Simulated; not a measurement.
# Sr2CuO2F2 (Imm2): reference runs

Reference runs on Sr2CuO2F2: the cell as given and a disturbed copy.

All numbers are computed with an electronic-structure code; they aren't measurements. Logs are shortened: lines on timing, memory, paths and dates and some standing lists are left out, and cuts for length are marked.

## Step 1: The crystal as given

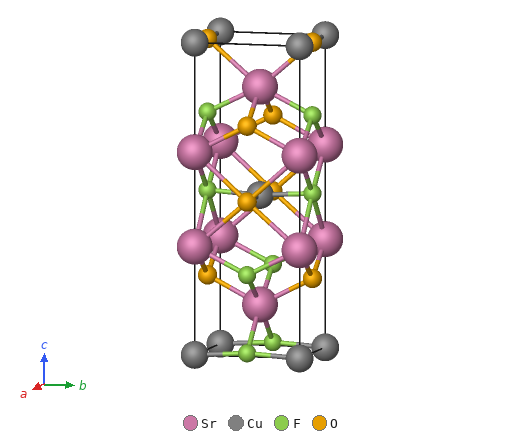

The structure, seen slightly off an axis (strontium pink, copper grey, fluorine green, oxygen amber).

The cell comes from a database or a generator and needn't be the stable form of this composition.

## Step 2: Single point, PBE

input.yaml

```yaml
crystal:
  lattice:
    - [-1.918311, 2.206103, 6.370201]
    - [1.918311, -2.206103, 6.370201]
    - [1.918311, 2.206103, -6.370201]
  atoms:
    - { symbol: Sr, position: [0.35084, 0.35084, 0.0] }
    - { symbol: Sr, position: [0.653504, 0.653504, 0.0] }
    - { symbol: Cu, position: [0.000283, 0.000283, 0.0] }
    - { symbol: F, position: [0.489429, 0.989429, 0.5] }
    - { symbol: F, position: [0.239063, 0.739063, 0.5] }
    - { symbol: O, position: [0.004987, 0.504987, 0.5] }
    - { symbol: O, position: [0.761893, 0.261893, 0.5] }
hamiltonian:
  xc: pbe
  pseudopotentials: { kind: paw }
kpoints:
  mp_grid: { grid: [9, 9, 9] }
scf:
  occupations: { method: fermi_dirac, width: 0.05 }
output:
  forces: true
  stress: true
  eigenvalues: true
```

Potentials or basis: built-in PAW.

Launch:

```
$ dft run input.yaml --threads 4 --pin off --max-ram 10240MiB --backend cpu --events-out ev --progress --plain --runs-dir out
```

The log of the run:

```text
Warning: RAYON_NUM_THREADS=4 ignored (pool sized by the plan → 4); use --threads N
basis.fft_grid_basis auto: the FFT boxes are laid along the combinations [[1, 0, 1], [0, 1, 1], [0, 0, 1]] of the cell's own vectors, 4.412, 3.837 and 7.009 Å long. The dense box has 30×27×48 points. Along the cell's own vectors, as sized, it would have 48×48×48, 2.84 times as many. Of the 4 symmetry operations that the crystal satisfies within crystal.symmetry.tolerance (time reversal apart; of a slab, those that keep its plane) the dense box along the cell's own vectors carries 4, and the one as laid loses 3 of those. basis.fft_grid_basis: typed keeps the cell's own vectors: state it where this run's energies or levels are differenced outside the engine with another run's, or held beside a run that keeps those vectors.
Engine: dft, x86_64-unknown-linux-gnu
Pseudopotentials: kind: paw
Pseudopotential: Sr, paw, valence charge 10, recommended cutoff 420 eV (normal), Sr.paw
Pseudopotential: Cu, paw, valence charge 19, recommended cutoff 420 eV (normal), Cu.paw
Pseudopotential: F, paw, valence charge 7, recommended cutoff 420 eV (normal), F.paw
Pseudopotential: O, paw, valence charge 6, recommended cutoff 420 eV (normal), O.paw
Functional definition: PBE
  parameter kappa = 0.804
  parameter beta = 0.06672455060314922
  exchange = pbe_x(kappa = kappa, mu = beta*pi^2/3)
  correlation = pbe_c(beta = beta)
Crystal: 7 atoms, lattice volume = 107.835 Å³
Basis set: ecut = 420 eV, 2109 PW (Γ), FFT grids on a1+a3, a2+a3, a3, exchange–correlation on 60×54×96 points (8 copies of the dense FFT grid, shifted against one another)
Bands: 40, of which v1, the nominal top of the filled ones, is band 33 counted from 1 (32 counted from 0)
Symmetry: 4 space group operations
Space group: Imm2 (ITA 44), of the structure as read, at distance tolerance 4.8e-5 Å
k-points: 125 of 729 (time reversal used)
Non-local potential: Sr, projectors of the file, l = 0: 3, l = 1: 2, l = 2: 2
Non-local potential: Cu, projectors of the file, l = 0: 3, l = 1: 2, l = 2: 3, l = 3: 1
Non-local potential: F, projectors of the file, l = 0: 2, l = 1: 2, l = 2: 1
Non-local potential: O, projectors of the file, l = 0: 2, l = 1: 2, l = 2: 1
PAW form: soft (Blöchl's): semilocal exchange-correlation on the pseudo side does not see the compensation charge
PAW one-centre angular grid: Sr, 110 points (default); XC on 64 Gauss nodes
PAW one-centre angular grid: Cu, 590 points (default); XC on 64 Gauss nodes
PAW one-centre angular grid: F, 110 points (default); XC on 64 Gauss nodes
PAW one-centre angular grid: O, 110 points (default); XC on 64 Gauss nodes
Initial density: superposition of atomic densities (neutral atoms: chi_scale 0, normalization atom), corrected by the library's trained network
Initial wavefunctions: pseudopotential atomic-orbital guess
Functional: x = pbe(κ = 0.804, μ = 0.2195149727645171), c = pbe(β = 0.06672455060314922)
SCF iter   1: F=—  HF=-16471.373823 eV  |F-HF|=—  |Δ(HF+E_count)|=         —  Δρ=1.04e-2  dr2=8.95e-2  ethr=1.77e-3  ⟨swp⟩=9.1  Hψ=25317  notcnv=0  defer=34
preconditioner: auto → LDOS  [metal: Δε(μ)=0.083 eV  Ē_g=14.026 eV  σ=0.050 eV  W_gap=0.38  n_scr=32 (ndim 8)  ℏωp=26.0 eV  f_vac=0.055  D(μ)=4.04/eV (n_scr^D=32)  β→1.0]
SCF iter   2: F=—  HF=-16471.369114 eV  |F-HF|=—  |Δ(HF+E_count)|=   4.71e-3  Δρ=6.63e-3  dr2=2.99e-2  ethr=1.38e-4  ⟨swp⟩=2.2  Hψ=9133  notcnv=0  defer=264
SCF iter   3: F=—  HF=-16471.364109 eV  |F-HF|=—  |Δ(HF+E_count)|=   5.00e-3  Δρ=3.57e-3  dr2=1.29e-2  ethr=4.61e-5  ⟨swp⟩=2.0  Hψ=8589  notcnv=0  defer=264
SCF iter   4: F=—  HF=-16471.363325 eV  |F-HF|=—  |Δ(HF+E_count)|=   7.85e-4  Δρ=1.63e-3  dr2=1.94e-3  ethr=1.98e-5  ⟨swp⟩=1.0  Hψ=4964  notcnv=0  defer=263
SCF iter   5: F=—  HF=-16471.363186 eV  |F-HF|=—  |Δ(HF+E_count)|=   1.39e-4  Δρ=1.23e-3  dr2=1.27e-3  ethr=2.98e-6  ⟨swp⟩=2.0  Hψ=5151  notcnv=0  defer=263
SCF iter   6: F=—  HF=-16471.363107 eV  |F-HF|=—  |Δ(HF+E_count)|=   7.89e-5  Δρ=5.77e-4  dr2=3.97e-4  ethr=1.96e-6  ⟨swp⟩=1.5  Hψ=5361  notcnv=0  defer=263
SCF iter   7: F=—  HF=-16471.363093 eV  |F-HF|=—  |Δ(HF+E_count)|=   1.37e-5  Δρ=5.77e-4  dr2=3.11e-4  ethr=6.11e-7  ⟨swp⟩=1.0  Hψ=5167  notcnv=0  defer=259
SCF iter   8: F=—  HF=-16471.363073 eV  |F-HF|=—  |Δ(HF+E_count)|=   1.95e-5  Δρ=3.56e-4  dr2=1.28e-4  ethr=4.78e-7  ⟨swp⟩=1.0  Hψ=4793  notcnv=0  defer=259
SCF iter   9: F=—  HF=-16471.363066 eV  |F-HF|=—  |Δ(HF+E_count)|=   7.02e-6  Δρ=6.58e-5  dr2=4.39e-6  ethr=1.96e-7  ⟨swp⟩=1.0  Hψ=4740  notcnv=0  defer=259
SCF iter  10: F=—  HF=-16471.362960 eV  |F-HF|=—  |Δ(HF+E_count)|=   1.07e-4  Δρ=1.44e-5  dr2=1.24e-7  ethr=6.76e-9  ⟨swp⟩=2.5  Hψ=8112  notcnv=0  defer=259
SCF iter  11: F=-16471.362960 eV  HF=-16471.362960 eV  |F-HF|=1.58e-9  |Δ(HF+E_count)|=   1.94e-7  Δρ=4.08e-6  dr2=1.26e-8  ethr=1.54e-10  ⟨swp⟩=10.6  Hψ=22234  notcnv=0
SCF 1 converged in 11 iterations: F = -16471.362960 eV  dr2 = 1.26e-8
SCF converged after 11 iterations
Free energy (F): -16471.362960 eV
Harris-Foulkes:  -16471.362960 eV  (|F-HF|=1.58e-9)
Internal energy: -16471.321432 eV  (E = F + TS)
E sigma→0 (E₀):  -16471.342196 eV
Entropy (-TS):   -0.041528 eV (-5.933 meV/atom)
Fermi energy:    7.050804 eV
--- Per-component energies (eV) ---
  E_band       = -721.728065
  E_kinetic    = 1552.952584
  E_local      = -8920.930426  (includes V_loc(G=0)·N_el)
  E_nonlocal   = 1042.296158
  E_hartree    = 3589.016088
  E_xc         = -744.133371
  E_vxc        = -833.313342  (∫ρ·V_xc dr)
  E_paw        = -7771.441954  (= ΣΔE_a)
  E_vpaw       = -740.781409  (= ΣTr[D̂ρ^β])
  E_aug_tail   = 0.009254  (compensation charges beyond the density's cutoff)
  E_ewald      = -5219.089765
  E_smearing   = -0.041528  (= −TS)
  E_closure    = -0.000000  (closes the sum)
  Σ components = -16471.362960   (vs F -16471.362960, Δ=0.00e0)
--- Forces (eV/Å), atoms counted from 1 ---
  atom   1  Sr     0.00000000     0.00000000    -0.10567087
  atom   2  Sr     0.00000000     0.00000000     0.05560912
  atom   3  Cu     0.00000000     0.00000000    -0.02106722
  atom   4  F      0.00000000     0.00000000     0.12594280
  atom   5  F      0.00000000     0.00000000    -0.04532777
  atom   6  O      0.00000000     0.00000000    -0.00674110
  atom   7  O      0.00000000     0.00000000    -0.00271129
  max |Σ_I F_I| component: 3.37e-5 eV/Å
--- Stress (GPa, compression-positive) ---
       -0.113110       0.000000       0.000000
        0.000000       0.512177       0.000000
        0.000000       0.000000       0.904759
  P = ⅓ Tr σ = 0.4346 GPa (4.346 kbar)
--- Band table (eV; the first three rows and the last of 125) ---
  k-point 0: bands = ["-104.7562", "-62.3244", "-62.0580", "-62.0406", "-25.4168", "-25.2891", "-16.0731", "-15.1124", "-9.8128", "-8.6327", "-7.5359", "-7.5291", "-7.3202", "-7.2907", "-7.2764", "-6.2963", "1.7262", "2.1494", "2.3401", "3.1683", "3.4111", "3.4796", "4.2863", "4.9281", "5.1559", "5.1967", "5.2357", "5.2697", "5.5554", "5.5997", "6.2723", "6.8039", "6.9016", "9.3498", "12.5787", "13.2014", "14.6807", "14.8230", "15.4828", "15.7971"]
  k-point 1: bands = ["-104.7562", "-62.3245", "-62.0580", "-62.0406", "-25.4089", "-25.2869", "-16.0693", "-15.1319", "-9.7917", "-8.7628", "-7.5596", "-7.4688", "-7.3313", "-7.2832", "-7.2655", "-6.2318", "1.6722", "2.1888", "2.3323", "3.1509", "3.4267", "3.4828", "3.8042", "4.6615", "4.8037", "5.2989", "5.3147", "5.5044", "5.7096", "6.0336", "6.3869", "6.7460", "6.8510", "9.9062", "12.4915", "13.3676", "14.3531", "14.9419", "15.3426", "15.5300"]
  k-point 2: bands = ["-104.7562", "-62.3245", "-62.0580", "-62.0406", "-25.3897", "-25.2808", "-16.0616", "-15.1796", "-9.7322", "-9.0089", "-7.6069", "-7.3946", "-7.3410", "-7.3203", "-7.2380", "-6.0496", "1.4720", "2.2697", "2.2848", "2.9317", "3.1720", "3.4205", "3.5195", "4.3400", "4.5011", "5.3366", "5.3775", "5.9551", "6.1083", "6.5274", "6.6170", "6.7395", "6.8506", "11.1194", "12.1036", "13.5418", "14.0282", "14.8865", "15.1408", "15.2806"]
  k-point 124: bands = ["-104.7562", "-62.3245", "-62.0580", "-62.0406", "-25.4032", "-25.2950", "-16.0710", "-15.1237", "-9.7866", "-8.6935", "-7.5518", "-7.5325", "-7.3050", "-7.2920", "-7.2862", "-6.2664", "1.7386", "2.2856", "2.3119", "3.0605", "3.3942", "3.4607", "3.8582", "4.6355", "4.8135", "5.2604", "5.2843", "5.5132", "5.7022", "5.9120", "6.3905", "6.7959", "6.8790", "10.4108", "11.9381", "12.8851", "14.4725", "14.5226", "15.2894", "15.3989"]
```

Wall time 6.8 s (4 threads of Intel Xeon Platinum 8488C (Sapphire Rapids), shared host); peak memory 0.73 GiB.

What came out:

| Item | Value |
| --- | --- |
| Free energy | -16471.3630 eV |
| Pressure | 0.4 GPa |
| Largest force | 0.126 eV/Å |
| Band gap on the k mesh | none (metal or under the smearing width) |

Forces on the atoms (eV/Å):
```
Sr   0.000  0.000 -0.106
Sr   0.000  0.000  0.056
Cu   0.000  0.000 -0.021
F    0.000  0.000  0.126
F    0.000  0.000 -0.045
O    0.000  0.000 -0.007
O    0.000  0.000 -0.003
```

Levels at points of the mesh, in eV from the Fermi level:
```
           k point  band 29  band 30  band 31  band 32  band 33  band 34  band 35  band 36  band 37  band 38
(0.00, 0.00, 0.00)    -1.50    -1.45    -0.78    -0.25    -0.15     2.30     5.53     6.15     7.63     7.77
```

Caveat: the pressure holds a Pulay correction of +0.5 GPa for the finite cutoff; an odd number of electrons without spin polarisation forces a metal; a magnetic or distorted state may lie lower; the run has no spin polarisation, though such a crystal can be magnetic; semilocal functionals often make such compounds metallic where correlation or magnetic order opens a gap, which also shifts bond lengths. With open d or f shells a metallic result of PBE can be an artefact of self-interaction; +U or a hybrid may open a gap.

## Step 3: Single point, PBE (atoms moved at random, drawn with an rms of 0.05 Å)

input.yaml

```yaml
crystal:
  lattice:
    - [-1.918311, 2.206103, 6.370201]
    - [1.918311, -2.206103, 6.370201]
    - [1.918311, 2.206103, -6.370201]
  atoms:
    - { symbol: Sr, position: [0.341482, 0.351234, -0.010109] }
    - { symbol: Sr, position: [0.653236, 0.653444, 0.004031] }
    - { symbol: Cu, position: [0.013351, -0.004993, 0.005191] }
    - { symbol: F, position: [0.493261, 0.991529, 0.505625] }
    - { symbol: F, position: [0.241579, 0.737006, 0.503438] }
    - { symbol: O, position: [0.003522, 0.511481, 0.504499] }
    - { symbol: O, position: [0.752065, 0.258126, 0.48671] }
hamiltonian:
  xc: pbe
  pseudopotentials: { kind: paw }
kpoints:
  mp_grid: { grid: [9, 9, 9] }
scf:
  occupations: { method: fermi_dirac, width: 0.05 }
output:
  forces: true
  stress: true
  eigenvalues: true
```

Potentials or basis: built-in PAW.

Launch:

```
$ dft run input.yaml --threads 4 --pin off --max-ram 10240MiB --backend cpu --events-out ev --progress --plain --runs-dir out
```

The log of the run:

```text
Warning: RAYON_NUM_THREADS=4 ignored (pool sized by the plan → 4); use --threads N
basis.fft_grid_basis auto: the FFT boxes are laid along the combinations [[1, 0, 1], [0, 1, 1], [0, 0, 1]] of the cell's own vectors, 4.412, 3.837 and 7.009 Å long. The dense box has 30×27×48 points. Along the cell's own vectors, as sized, it would have 48×48×48, 2.84 times as many. basis.fft_grid_basis: typed keeps the cell's own vectors: state it where this run's energies or levels are differenced outside the engine with another run's, or held beside a run that keeps those vectors.
Engine: dft, x86_64-unknown-linux-gnu
Pseudopotentials: kind: paw
Pseudopotential: Sr, paw, valence charge 10, recommended cutoff 420 eV (normal), Sr.paw
Pseudopotential: Cu, paw, valence charge 19, recommended cutoff 420 eV (normal), Cu.paw
Pseudopotential: F, paw, valence charge 7, recommended cutoff 420 eV (normal), F.paw
Pseudopotential: O, paw, valence charge 6, recommended cutoff 420 eV (normal), O.paw
Functional definition: PBE
  parameter kappa = 0.804
  parameter beta = 0.06672455060314922
  exchange = pbe_x(kappa = kappa, mu = beta*pi^2/3)
  correlation = pbe_c(beta = beta)
Crystal: 7 atoms, lattice volume = 107.835 Å³
Basis set: ecut = 420 eV, 2109 PW (Γ), FFT grids on a1+a3, a2+a3, a3, exchange–correlation on 60×54×96 points (8 copies of the dense FFT grid, shifted against one another)
Bands: 40, of which v1, the nominal top of the filled ones, is band 33 counted from 1 (32 counted from 0)
Symmetry: 1 space group operations
Space group: P1 (ITA 1), of the structure as read, at distance tolerance 4.8e-5 Å
k-points: 365 of 729 (time reversal used)
Non-local potential: Sr, projectors of the file, l = 0: 3, l = 1: 2, l = 2: 2
Non-local potential: Cu, projectors of the file, l = 0: 3, l = 1: 2, l = 2: 3, l = 3: 1
Non-local potential: F, projectors of the file, l = 0: 2, l = 1: 2, l = 2: 1
Non-local potential: O, projectors of the file, l = 0: 2, l = 1: 2, l = 2: 1
PAW form: soft (Blöchl's): semilocal exchange-correlation on the pseudo side does not see the compensation charge
PAW one-centre angular grid: Sr, 110 points (default); XC on 64 Gauss nodes
[... 18 lines left out ...]
SCF 1 converged in 11 iterations: F = -16471.324158 eV  dr2 = 1.13e-8
SCF converged after 11 iterations
Free energy (F): -16471.324158 eV
Harris-Foulkes:  -16471.324158 eV  (|F-HF|=9.20e-10)
Internal energy: -16471.281279 eV  (E = F + TS)
E sigma→0 (E₀):  -16471.302718 eV
Entropy (-TS):   -0.042878 eV (-6.125 meV/atom)
Fermi energy:    7.051653 eV
--- Per-component energies (eV) ---
  E_band       = -721.888793
  E_kinetic    = 1552.666472
  E_local      = -8931.391902  (includes V_loc(G=0)·N_el)
  E_nonlocal   = 1042.365038
  E_hartree    = 3594.268982
  E_xc         = -744.043736
  E_vxc        = -833.192940  (∫ρ·V_xc dr)
  E_paw        = -7771.487055  (= ΣΔE_a)
  E_vpaw       = -740.885374  (= ΣTr[D̂ρ^β])
  E_aug_tail   = 0.009228  (compensation charges beyond the density's cutoff)
  E_ewald      = -5213.668308
  E_smearing   = -0.042878  (= −TS)
  E_closure    = 0.000000  (closes the sum)
  Σ components = -16471.324158   (vs F -16471.324158, Δ=0.00e0)
--- Forces (eV/Å), atoms counted from 1 ---
  atom   1  Sr    -0.00882612     0.14202040    -0.29571613
  atom   2  Sr    -0.10515588    -0.01378614     0.26189441
  atom   3  Cu     0.65688697    -0.23287543    -0.07184785
  atom   4  F     -0.00714769     0.00461533     0.12129928
  atom   5  F     -0.01207444    -0.20217355     0.03603070
  atom   6  O     -0.63718850     0.11631286    -0.00392466
  atom   7  O      0.11349342     0.18588793    -0.04771069
  max |Σ_I F_I| component: 2.51e-5 eV/Å
--- Stress (GPa, compression-positive) ---
       -0.177240       0.050374       0.097084
        0.050374       0.388955       0.187211
        0.097084       0.187212       0.632394
  P = ⅓ Tr σ = 0.2814 GPa (2.814 kbar)
--- Band table (eV; the first three rows and the last of 365) ---
  k-point 0: bands = ["-104.7557", "-62.3247", "-62.0609", "-62.0379", "-25.4463", "-25.3099", "-16.1270", "-15.0288", "-9.8419", "-8.6013", "-7.5478", "-7.5415", "-7.3499", "-7.3174", "-7.2966", "-6.3177", "1.6803", "2.1190", "2.2919", "3.2068", "3.4762", "3.5454", "4.2212", "4.8826", "5.0703", "5.2273", "5.2672", "5.2849", "5.4793", "5.7442", "6.2983", "6.8448", "6.9278", "9.3414", "12.5537", "13.1270", "14.6954", "14.7956", "15.4361", "15.8092"]
  k-point 1: bands = ["-104.7557", "-62.3248", "-62.0609", "-62.0379", "-25.4390", "-25.3075", "-16.1235", "-15.0469", "-9.8215", "-8.7285", "-7.5756", "-7.4811", "-7.3555", "-7.3050", "-7.2915", "-6.2596", "1.6273", "2.1563", "2.2832", "3.1926", "3.4909", "3.5469", "3.7618", "4.6362", "4.7920", "5.2911", "5.3298", "5.5248", "5.6501", "6.1001", "6.4099", "6.7791", "6.8810", "9.8970", "12.4770", "13.2981", "14.3625", "14.9019", "15.3121", "15.4986"]
  k-point 2: bands = ["-104.7557", "-62.3248", "-62.0609", "-62.0379", "-25.4213", "-25.3005", "-16.1164", "-15.0911", "-9.7637", "-8.9673", "-7.6240", "-7.4192", "-7.3709", "-7.3295", "-7.2600", "-6.0906", "1.4301", "2.2304", "2.2367", "2.9113", "3.2197", "3.4806", "3.5856", "4.3327", "4.4815", "5.3339", "5.3780", "5.9682", "6.0804", "6.5488", "6.6478", "6.7645", "6.8681", "11.1085", "12.1057", "13.5178", "13.9905", "14.8279", "15.1210", "15.2628"]
  k-point 364: bands = ["-104.7557", "-62.3248", "-62.0609", "-62.0380", "-25.4157", "-25.3004", "-16.1073", "-15.1164", "-9.7860", "-9.0441", "-7.6105", "-7.4445", "-7.4241", "-7.2917", "-7.2160", "-5.9577", "1.2291", "2.2078", "2.2326", "2.8536", "3.2680", "3.4599", "3.5663", "4.3311", "4.5784", "5.3584", "5.4367", "6.0106", "6.1331", "6.6226", "6.6448", "6.7724", "6.9758", "11.4730", "11.9673", "13.4044", "14.1074", "14.5843", "14.7688", "15.3649"]
```

Run time: 19 s. Hardware: 4 threads of Intel Xeon Platinum 8488C (Sapphire Rapids), shared host; peak memory 1.3 GiB.

What came out:

* Free energy: -16471.3242 eV
* Pressure: 0.3 GPa
* Largest force: 0.701 eV/Å
* Band gap on the k mesh: none (metal or under the smearing width)

Forces in eV/Å, atoms in the order of the input:
```
Sr  -0.009  0.142 -0.296
Sr  -0.105 -0.014  0.262
Cu   0.657 -0.233 -0.072
F   -0.007  0.005  0.121
F   -0.012 -0.202  0.036
O   -0.637  0.116 -0.004
O    0.113  0.186 -0.048
```

Levels at points of the mesh, in eV from the Fermi level:
```tsv
k point	band 29	band 30	band 31	band 32	band 33	band 34	band 35	band 36	band 37	band 38
(0.00, 0.00, 0.00)	-1.57	-1.31	-0.75	-0.21	-0.12	2.29	5.50	6.08	7.64	7.74
```

Caveat: the pressure holds a Pulay correction of +0.5 GPa for the finite cutoff; an odd number of electrons without spin polarisation forces a metal; a magnetic or distorted state may lie lower; the run has no spin polarisation, though such a crystal can be magnetic; semilocal functionals often make such compounds metallic where correlation or magnetic order opens a gap, which also shifts bond lengths.
